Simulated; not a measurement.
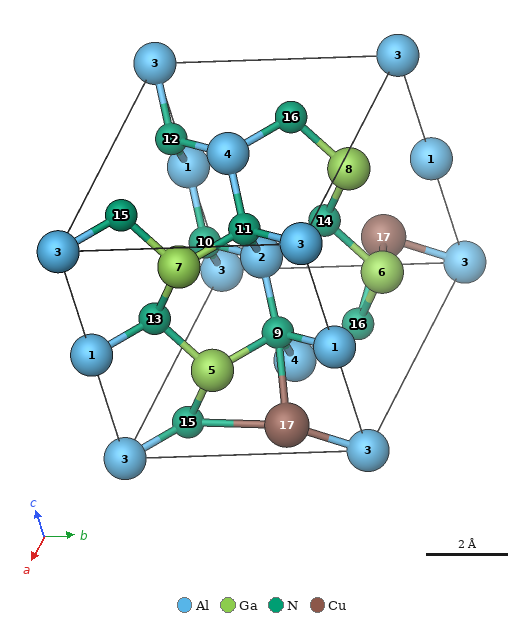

Fig. 1: The starting structure (ball-and-stick view of the cell of the calculation, seen at an oblique angle; atoms are numbered from 1 in the order of the input).

Run report: Al₄Ga₄CuN₈ (charge +1), geometry relaxation (part 1 of 2)

- system: Al₄Ga₄CuN₈ (defect cell, 17 atoms in the cell, total charge +1)
- method: DFT PBE, scalar-relativistic, plane waves, PAW, no spin polarisation

The structure derives from a Materials Project entry. It belongs to a series of runs on one base structure; here: Cu interstitial, charge +1, atoms relaxed. Figures and captions count atoms from 1; the log counts them from 0 in places.

### Output
```
Engine: dft, aarch64-unknown-linux-gnu
Pseudopotentials: kind: paw
Pseudopotential: Al, paw, valence charge 3, recommended cutoff 420 eV (normal), Al.paw
Pseudopotential: Ga, paw, valence charge 13, recommended cutoff 420 eV (normal), Ga.paw
Pseudopotential: N, paw, valence charge 5, recommended cutoff 420 eV (normal), N.paw
Pseudopotential: Cu, paw, valence charge 19, recommended cutoff 420 eV (normal), Cu.paw
Functional definition: PBE
  parameter kappa = 0.804
  parameter beta = 0.06672455060314922
  exchange = pbe_x(kappa = kappa, mu = beta*pi^2/3)
  correlation = pbe_c(beta = beta)
Crystal: 17 atoms, lattice volume = 179.273 Å³
Basis set: ecut = 420 eV, 3525 PW (Γ), exchange–correlation on 90×90×90 points (8 copies of the dense FFT grid, shifted against one another)
Bands: 78, of which v1, the nominal top of the filled ones, is band 61 counted from 1 (60 counted from 0)
Symmetry: 1 space group operations
Space group: P1 (ITA 1), of the structure as read, at distance tolerance 5.6e-5 Å
k-points: 4 of 8 (time reversal used)
Non-local potential: Al, projectors of the file, l = 0: 2, l = 1: 2, l = 2: 1
Non-local potential: Ga, projectors of the file, l = 0: 2, l = 1: 2, l = 2: 3, l = 3: 1
Non-local potential: N, projectors of the file, l = 0: 2, l = 1: 2, l = 2: 1
Non-local potential: Cu, projectors of the file, l = 0: 3, l = 1: 2, l = 2: 3, l = 3: 1
PAW form: soft (Blöchl's): semilocal exchange-correlation on the pseudo side does not see the compensation charge
PAW one-centre angular grid: Al, 110 points (default); XC on 64 Gauss nodes
PAW one-centre angular grid: Ga, 590 points (default); XC on 64 Gauss nodes
PAW one-centre angular grid: N, 110 points (default); XC on 64 Gauss nodes
PAW one-centre angular grid: Cu, 590 points (default); XC on 64 Gauss nodes
Initial density: superposition of atomic densities (neutral atoms scaled as one to the charged cell's electrons: chi_scale 0, normalization atom), corrected by the library's trained network
Initial wavefunctions: pseudopotential atomic-orbital guess
Functional: x = pbe(κ = 0.804, μ = 0.2195149727645171), c = pbe(β = 0.06672455060314922)
SCF iter   1: F=—  HF=-26999.548384 eV  |F-HF|=—  |Δ(HF+E_count)|=         —  Δρ=5.16e-2  dr2=3.89e0  ethr=1.77e-3  ⟨swp⟩=6.0  Hψ=1224  notcnv=0  defer=11
preconditioner: auto → Resta (q_TF=auto, 2.559 Å⁻¹)  ε∞=4.5  [insulator: Δε(μ)=3.652 eV  Ē_g=15.754 eV  σ=0.020 eV  W_gap=1.00  n_scr=46 (ndim 8)  ℏωp=29.6 eV  f_vac=0.000  D(μ)=0.00/eV (n_scr^D=0)  ε∞_Penn≈4.5]
SCF iter   2: F=—  HF=-26998.640856 eV  |F-HF|=—  |Δ(HF+E_count)|=   9.08e-1  Δρ=1.49e-2  dr2=3.54e-1  ethr=1.77e-3  ⟨swp⟩=3.0  Hψ=649  notcnv=0  defer=40
SCF iter   3: F=—  HF=-26998.441129 eV  |F-HF|=—  |Δ(HF+E_count)|=   2.00e-1  Δρ=8.87e-3  dr2=2.01e-1  ethr=2.90e-4  ⟨swp⟩=2.0  Hψ=583  notcnv=0  defer=43
SCF iter   4: F=—  HF=-26998.403332 eV  |F-HF|=—  |Δ(HF+E_count)|=   3.78e-2  Δρ=3.46e-3  dr2=4.04e-2  ethr=1.65e-4  ⟨swp⟩=3.2  Hψ=543  notcnv=0  defer=41
SCF iter   5: F=—  HF=-26998.397271 eV  |F-HF|=—  |Δ(HF+E_count)|=   6.06e-3  Δρ=1.29e-3  dr2=4.94e-3  ethr=3.31e-5  ⟨swp⟩=2.8  Hψ=538  notcnv=0  defer=41
SCF iter   6: F=—  HF=-26998.396830 eV  |F-HF|=—  |Δ(HF+E_count)|=   4.42e-4  Δρ=6.83e-4  dr2=9.62e-4  ethr=4.05e-6  ⟨swp⟩=2.0  Hψ=552  notcnv=0  defer=41
SCF iter   7: F=—  HF=-26998.396683 eV  |F-HF|=—  |Δ(HF+E_count)|=   1.47e-4  Δρ=1.30e-4  dr2=6.69e-5  ethr=7.89e-7  ⟨swp⟩=2.0  Hψ=378  notcnv=0  defer=41
SCF iter   8: F=-26998.396664 eV  HF=-26998.396676 eV  |F-HF|=1.15e-5  |Δ(HF+E_count)|=   6.99e-6  Δρ=6.66e-5  dr2=6.91e-6  ethr=8.20e-9  ⟨swp⟩=14.8  Hψ=2813  notcnv=0
SCF 1 converged in 8 iterations: F = -26998.396664 eV  dr2 = 6.91e-6
  greatest PAW one-centre occupation: 1.000 electrons in one spin orbital (limit 2), on the Cu atom at site 16 (counted from 0), in its partial waves of l = 0
relax step   1: F+E_penalty+E_count = -26998.39666412 eV  Δ(F+E_penalty+E_count) = +0.000e0 eV  max|allowed force component| = 6.630e0 eV/Å  Δτ_max = 0.0000 Å  (8 SCF iters, dr2 threshold 1.00e-5 eV, accepted)
Initial density: handed on by an earlier stage of this run
Initial wavefunctions: those handed on with the density
iter 1 solved again at ethr=2.82e-4 eV; its pass at ethr=3.10e-3 eV (dr2=3.44e-1 eV) is discarded
SCF iter   1: F=—  HF=-27000.032207 eV  |F-HF|=—  |Δ(HF+E_count)|=         —  Δρ=1.93e-2  dr2=3.44e-1  ethr=2.82e-4  ⟨swp⟩=1.0  Hψ=1134  notcnv=0  defer=38
preconditioner: auto → Resta (q_TF=auto, 2.559 Å⁻¹)  ε∞=4.9  [insulator: Δε(μ)=3.639 eV  Ē_g=14.951 eV  σ=0.020 eV  W_gap=1.00  n_scr=46 (ndim 8)  ℏωp=29.6 eV  f_vac=0.000  D(μ)=0.00/eV (n_scr^D=0)  ε∞_Penn≈4.9]
SCF iter   2: F=—  HF=-26999.941722 eV  |F-HF|=—  |Δ(HF+E_count)|=   9.05e-2  Δρ=8.79e-3  dr2=6.67e-2  ethr=2.82e-4  ⟨swp⟩=2.0  Hψ=500  notcnv=0  defer=38
SCF iter   3: F=—  HF=-26999.926623 eV  |F-HF|=—  |Δ(HF+E_count)|=   1.51e-2  Δρ=2.25e-3  dr2=6.72e-3  ethr=5.47e-5  ⟨swp⟩=2.5  Hψ=535  notcnv=0  defer=38
SCF iter   4: F=—  HF=-26999.926539 eV  |F-HF|=—  |Δ(HF+E_count)|=   8.44e-5  Δρ=8.22e-4  dr2=1.33e-3  ethr=5.51e-6  ⟨swp⟩=2.0  Hψ=550  notcnv=0  defer=38
SCF iter   5: F=—  HF=-26999.927096 eV  |F-HF|=—  |Δ(HF+E_count)|=   5.58e-4  Δρ=1.48e-3  dr2=2.49e-3  ethr=1.09e-6  ⟨swp⟩=2.0  Hψ=557  notcnv=0  defer=38
SCF iter   6: F=—  HF=-26999.926445 eV  |F-HF|=—  |Δ(HF+E_count)|=   6.51e-4  Δρ=1.12e-4  dr2=3.97e-5  ethr=1.09e-6  ⟨swp⟩=2.0  Hψ=540  notcnv=0  defer=38
SCF iter   7: F=-26999.926446 eV  HF=-26999.926453 eV  |F-HF|=7.14e-6  |Δ(HF+E_count)|=   8.41e-6  Δρ=6.49e-5  dr2=7.38e-6  ethr=3.26e-8  ⟨swp⟩=16.2  Hψ=2998  notcnv=0
SCF 2 converged in 7 iterations: F = -26999.926446 eV  dr2 = 7.38e-6
relax step   2: F+E_penalty+E_count = -26999.92644618 eV  Δ(F+E_penalty+E_count) = -1.530e0 eV  max|allowed force component| = 2.025e0 eV/Å  Δτ_max = 0.1225 Å  (7 SCF iters, dr2 threshold 1.00e-4 eV, accepted)
iter 1 solved again at ethr=2.59e-4 eV; its pass at ethr=3.10e-3 eV (dr2=3.16e-1 eV) is discarded
SCF iter   1: F=—  HF=-27000.516515 eV  |F-HF|=—  |Δ(HF+E_count)|=         —  Δρ=1.44e-2  dr2=3.16e-1  ethr=2.59e-4  ⟨swp⟩=1.0  Hψ=1151  notcnv=0  defer=42
preconditioner: auto → Resta (q_TF=auto, 2.559 Å⁻¹)  ε∞=4.9  [insulator: Δε(μ)=3.623 eV  Ē_g=14.906 eV  σ=0.020 eV  W_gap=1.00  n_scr=46 (ndim 8)  ℏωp=29.6 eV  f_vac=0.001  D(μ)=0.00/eV (n_scr^D=0)  ε∞_Penn≈4.9]
SCF iter   2: F=—  HF=-27000.431740 eV  |F-HF|=—  |Δ(HF+E_count)|=   8.48e-2  Δρ=7.02e-3  dr2=7.83e-2  ethr=2.59e-4  ⟨swp⟩=2.0  Hψ=395  notcnv=0  defer=42
SCF iter   3: F=—  HF=-27000.426424 eV  |F-HF|=—  |Δ(HF+E_count)|=   5.32e-3  Δρ=7.41e-3  dr2=6.09e-2  ethr=6.42e-5  ⟨swp⟩=3.0  Hψ=569  notcnv=0  defer=42
SCF iter   4: F=—  HF=-27000.410079 eV  |F-HF|=—  |Δ(HF+E_count)|=   1.63e-2  Δρ=2.05e-3  dr2=4.82e-3  ethr=4.99e-5  ⟨swp⟩=2.0  Hψ=630  notcnv=0  defer=42
SCF iter   5: F=—  HF=-27000.409302 eV  |F-HF|=—  |Δ(HF+E_count)|=   7.76e-4  Δρ=4.66e-4  dr2=4.37e-4  ethr=3.95e-6  ⟨swp⟩=2.0  Hψ=536  notcnv=0  defer=42
SCF iter   6: F=—  HF=-27000.409283 eV  |F-HF|=—  |Δ(HF+E_count)|=   1.96e-5  Δρ=1.13e-4  dr2=3.16e-5  ethr=8.20e-8  ⟨swp⟩=15.5  Hψ=2826  notcnv=0
SCF iter   7: F=-27000.409272 eV  HF=-27000.409278 eV  |F-HF|=5.99e-6  |Δ(HF+E_count)|=   4.73e-6  Δρ=7.38e-5  dr2=9.48e-6  ethr=2.59e-8  ⟨swp⟩=11.0  Hψ=2770  notcnv=0
SCF 3 converged in 7 iterations: F = -27000.409272 eV  dr2 = 9.48e-6
relax step   3: F+E_penalty+E_count = -27000.40927207 eV  Δ(F+E_penalty+E_count) = -4.828e-1 eV  max|allowed force component| = 5.672e-1 eV/Å  Δτ_max = 0.2000 Å  (7 SCF iters, dr2 threshold 1.00e-4 eV, accepted)
SCF iter   1: F=—  HF=-27000.497301 eV  |F-HF|=—  |Δ(HF+E_count)|=         —  Δρ=9.07e-3  dr2=1.08e-1  ethr=1.20e-3  ⟨swp⟩=3.2  Hψ=763  notcnv=0  defer=41
preconditioner: auto → Resta (q_TF=auto, 2.559 Å⁻¹)  ε∞=4.9  [insulator: Δε(μ)=3.554 eV  Ē_g=14.917 eV  σ=0.020 eV  W_gap=1.00  n_scr=46 (ndim 8)  ℏωp=29.6 eV  f_vac=0.000  D(μ)=0.00/eV (n_scr^D=0)  ε∞_Penn≈4.9]
SCF iter   2: F=—  HF=-27000.470486 eV  |F-HF|=—  |Δ(HF+E_count)|=   2.68e-2  Δρ=4.61e-3  dr2=2.73e-2  ethr=8.85e-5  ⟨swp⟩=2.0  Hψ=444  notcnv=0  defer=42
SCF iter   3: F=—  HF=-27000.471746 eV  |F-HF|=—  |Δ(HF+E_count)|=   1.26e-3  Δρ=5.90e-3  dr2=3.85e-2  ethr=2.23e-5  ⟨swp⟩=2.5  Hψ=543  notcnv=0  defer=42
SCF iter   4: F=—  HF=-27000.462386 eV  |F-HF|=—  |Δ(HF+E_count)|=   9.36e-3  Δρ=5.82e-4  dr2=5.33e-4  ethr=2.23e-5  ⟨swp⟩=2.0  Hψ=540  notcnv=0  defer=42
SCF iter   5: F=—  HF=-27000.462472 eV  |F-HF|=—  |Δ(HF+E_count)|=   8.61e-5  Δρ=2.46e-4  dr2=1.07e-4  ethr=4.37e-7  ⟨swp⟩=2.0  Hψ=442  notcnv=0  defer=42
SCF iter   6: F=-27000.462463 eV  HF=-27000.462467 eV  |F-HF|=4.00e-6  |Δ(HF+E_count)|=   4.85e-6  Δρ=6.61e-5  dr2=9.20e-6  ethr=2.07e-8  ⟨swp⟩=14.0  Hψ=2662  notcnv=0
SCF 4 converged in 6 iterations: F = -27000.462463 eV  dr2 = 9.20e-6
relax step   4: F+E_penalty+E_count = -27000.46246275 eV  Δ(F+E_penalty+E_count) = -5.319e-2 eV  max|allowed force component| = 1.035e-1 eV/Å  Δτ_max = 0.1336 Å  (6 SCF iters, dr2 threshold 2.53e-5 eV, accepted)
SCF iter   1: F=—  HF=-27000.465366 eV  |F-HF|=—  |Δ(HF+E_count)|=         —  Δρ=1.70e-3  dr2=3.11e-3  ethr=2.34e-5  ⟨swp⟩=3.0  Hψ=672  notcnv=0  defer=42
preconditioner: auto → Resta (q_TF=auto, 2.559 Å⁻¹)  ε∞=4.9  [insulator: Δε(μ)=3.533 eV  Ē_g=14.926 eV  σ=0.020 eV  W_gap=1.00  n_scr=46 (ndim 8)  ℏωp=29.6 eV  f_vac=0.000  D(μ)=0.00/eV (n_scr^D=0)  ε∞_Penn≈4.9]
SCF iter   2: F=—  HF=-27000.464820 eV  |F-HF|=—  |Δ(HF+E_count)|=   5.46e-4  Δρ=9.42e-4  dr2=9.37e-4  ethr=2.55e-6  ⟨swp⟩=2.0  Hψ=619  notcnv=0  defer=42
SCF iter   3: F=—  HF=-27000.464692 eV  |F-HF|=—  |Δ(HF+E_count)|=   1.28e-4  Δρ=8.02e-4  dr2=7.33e-4  ethr=7.68e-7  ⟨swp⟩=2.0  Hψ=532  notcnv=0  defer=42
SCF iter   4: F=—  HF=-27000.464525 eV  |F-HF|=—  |Δ(HF+E_count)|=   1.66e-4  Δρ=1.00e-4  dr2=1.58e-5  ethr=6.01e-7  ⟨swp⟩=2.0  Hψ=510  notcnv=0  defer=42
SCF iter   5: F=—  HF=-27000.464504 eV  |F-HF|=—  |Δ(HF+E_count)|=   2.15e-5  Δρ=4.15e-5  dr2=3.11e-6  ethr=1.29e-8  ⟨swp⟩=2.0  Hψ=386  notcnv=0  defer=42
SCF iter   6: F=-27000.464503 eV  HF=-27000.464503 eV  |F-HF|=3.90e-8  |Δ(HF+E_count)|=   5.23e-7  Δρ=8.54e-6  dr2=1.61e-7  ethr=5.49e-10  ⟨swp⟩=14.0  Hψ=2728  notcnv=0
SCF 5 converged in 6 iterations: F = -27000.464503 eV  dr2 = 1.61e-7
relax step   5: F+E_penalty+E_count = -27000.46450323 eV  Δ(F+E_penalty+E_count) = -2.040e-3 eV  max|allowed force component| = 1.232e-2 eV/Å  Δτ_max = 0.0184 Å  (6 SCF iters, dr2 threshold 6.70e-7 eV, accepted)
iter 1 solved again at ethr=1.33e-10 eV; its pass at ethr=3.10e-3 eV (dr2=1.63e-7 eV) is discarded
SCF iter   1: F=—  HF=-27000.464543 eV  |F-HF|=—  |Δ(HF+E_count)|=         —  Δρ=8.50e-6  dr2=1.64e-7  ethr=1.33e-10  ⟨swp⟩=1.0  Hψ=752  notcnv=0
preconditioner: auto → Resta (q_TF=auto, 2.559 Å⁻¹)  ε∞=4.9  [insulator: Δε(μ)=3.527 eV  Ē_g=14.923 eV  σ=0.020 eV  W_gap=1.00  n_scr=46 (ndim 8)  ℏωp=29.6 eV  f_vac=0.000  D(μ)=0.00/eV (n_scr^D=0)  ε∞_Penn≈4.9]
SCF iter   2: F=-27000.464503 eV  HF=-27000.464503 eV  |F-HF|=5.64e-10  |Δ(HF+E_count)|=   4.00e-5  Δρ=6.74e-6  dr2=7.84e-8  ethr=8.20e-11  ⟨swp⟩=6.0  Hψ=1830  notcnv=0
SCF 6 converged in 2 iterations: F = -27000.464503 eV  dr2 = 7.84e-8
relax step   6: F+E_penalty+E_count = -27000.46450329 eV  Δ(F+E_penalty+E_count) = -5.827e-8 eV  max|allowed force component| = 1.235e-2 eV/Å  Δτ_max = 0.0000 Å  (2 SCF iters, accepted)
```

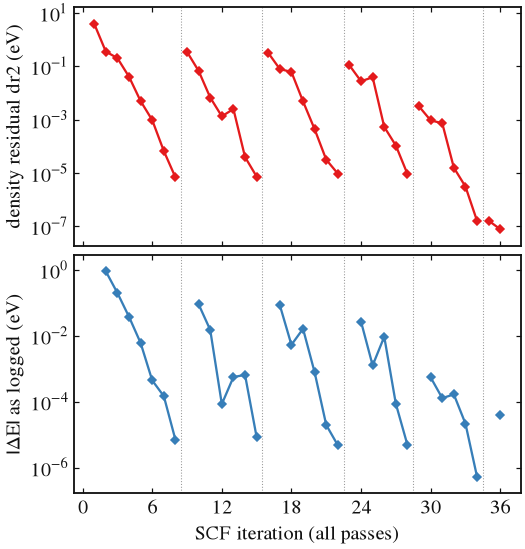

Fig. 2: Convergence of the self-consistent field: density residual dr2 and size of the energy change against the SCF iteration. The dotted lines part the SCF passes of the relaxation: geometry steps, rejected trials and re-solves on a re-selected basis. The 6 passes take 2 to 8 iterations each, 36 in all.

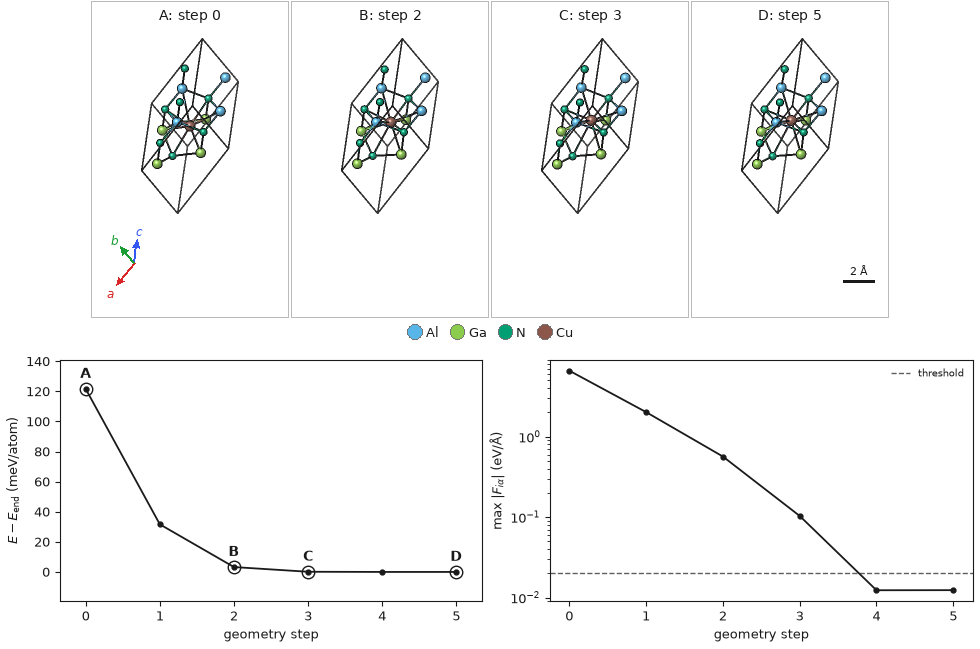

Fig. 3: Frames of the relaxation (ball-and-stick view of the cell of the calculation (origin shifted), seen at an oblique angle) above the curves, on which the letters mark them (the first geometry is step 0 here and step 1 in the log).

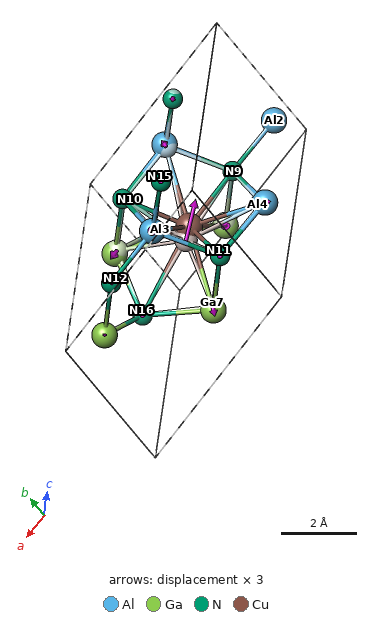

Fig. 4: Start (faint) and end (solid) with the displacements as pink arrows, magnified 3 times (ball-and-stick view of the cell of the calculation (origin shifted), seen at an oblique angle). After 5 geometry steps the energy has fallen by 122 meV per atom. Largest force component: 6.6 eV/Å at the start, 0.012 eV/Å at the end. The largest move is that of Cu17, 0.38 Å. By element the largest moves are Cu 0.38 Å, Ga 0.12 Å, Al 0.12 Å, N 0.05 Å. The lattice vectors keep their values. Distances before and after: Ga7–Cu17 1.919 → 2.340 Å, N16–Cu17 2.326 → 2.700 Å, N9–Cu17 2.309 → 1.986 Å, Al1–Cu17 2.567 → 2.301 Å. Among the angles that change: N15–Al3–Cu17 134.0° → 122.1°, N13–Ga5–Cu17 173.0° → 161.8°, Ga7–N11–Cu17 60.0° → 70.9°. (Atoms are counted from 1 in the order of the input.)

```
SCF converged after 2 iterations
Free energy (F): -27000.464503 eV
Harris-Foulkes:  -27000.464503 eV  (|F-HF|=5.64e-10)
Internal energy: -27000.464503 eV  (E = F + TS)
E sigma→0 (E₀):  -27000.464503 eV
Fermi energy:    11.597900 eV
--- Per-component energies (eV) ---
  E_band       = -383.609851
  E_kinetic    = 1918.893526
  E_local      = -16196.239644  (includes V_loc(G=0)·N_el)
  E_nonlocal   = 2516.462260
  E_hartree    = 7378.223081
  E_xc         = -1004.625407
  E_vxc        = -1074.616615  (∫ρ·V_xc dr)
  E_paw        = -12530.010426  (= ΣΔE_a)
  E_vpaw       = -2304.543282  (= ΣTr[D̂ρ^β])
  E_aug_tail   = 0.000671  (compensation charges beyond the density's cutoff)
  E_ewald      = -9083.168565
  E_smearing   = -0.000000  (= −TS)
  E_closure    = -0.000000  (closes the sum)
  E_deformation_potential = 18.671890  (in the stress; not in F)
  Σ components = -27000.464503   (vs F -27000.464503, Δ=0.00e0)
--- Forces (eV/Å), atoms counted from 1 ---
  atom   1  Al     0.00335231     0.00263895    -0.00004483
  atom   2  Al    -0.00645248    -0.00342342    -0.00592319
  atom   3  Al     0.01234570     0.00181707    -0.00482298
  atom   4  Al     0.00752572     0.00999627    -0.00447943
  atom   5  Ga    -0.00473210    -0.00312827     0.00519033
  atom   6  Ga    -0.00480083    -0.00203821     0.00573040
  atom   7  Ga     0.00223183     0.00153887    -0.00000475
  atom   8  Ga     0.00259459     0.00096046     0.00157518
  atom   9  N     -0.00212183    -0.00391014    -0.00452095
  atom  10  N     -0.00362559    -0.00022226    -0.00468049
  atom  11  N     -0.00362439    -0.00217595     0.00332612
  atom  12  N     -0.01230046    -0.00783356    -0.00036553
  atom  13  N      0.00216944     0.00159183    -0.00495703
  atom  14  N      0.00722523     0.00417385     0.00145940
  atom  15  N      0.00142939     0.00172746     0.00319094
  atom  16  N      0.00215045     0.00022029     0.00305561
  atom  17  Cu    -0.00338934    -0.00193270     0.00624322
  max |Σ_I F_I| component: 2.80e-5 eV/Å
--- Band table (eV) ---
  k-point 0: bands = ["-101.9521", "-59.4515", "-59.3406", "-59.3263", "-5.7819", "-5.2789", "-5.2419", "-5.0049", "-4.9072", "-4.6324", "-4.5865", "-4.2059", "-3.7532", "-3.7135", "-3.6230", "-3.6026", "-3.5858", "-3.5463", "-3.5354", "-3.5145", "-3.5033", "-3.4727", "-3.4371", "-3.3579", "-3.3032", "-3.2371", "-3.2062", "-3.0851", "-2.9725", "-2.2686", "-2.2111", "-1.8701", "3.1579", "3.8983", "3.9648", "4.1325", "4.5899", "4.7806", "4.8488", "5.1906", "5.2628", "5.3803", "5.5773", "5.6684", "6.0546", "6.6381", "6.7118", "6.9736", "7.1978", "7.3035", "7.8045", "7.9941", "8.0134", "8.2073", "8.3354", "8.3864", "8.7107", "8.9217", "9.1990", "9.3000", "9.6587", "14.2900", "15.1153", "15.2326", "15.3980", "15.5234", "15.7918", "15.9313", "15.9978", "16.5383", "16.6587", "16.9277", "17.2420", "17.3996", "17.6507", "17.9424", "18.2009", "18.8818"]
```

A run of the PBE relaxation behind this (17 atoms in its input) took 14 s on 4 threads of Arm Neoverse V2, with a peak memory of 0.61 GiB. The command was `dft run input.yaml --threads 4 --pin off --max-ram 8192MiB --backend cpu --events-out ev --progress --plain --runs-dir out`. The host was shared with other jobs. The program was a development build.
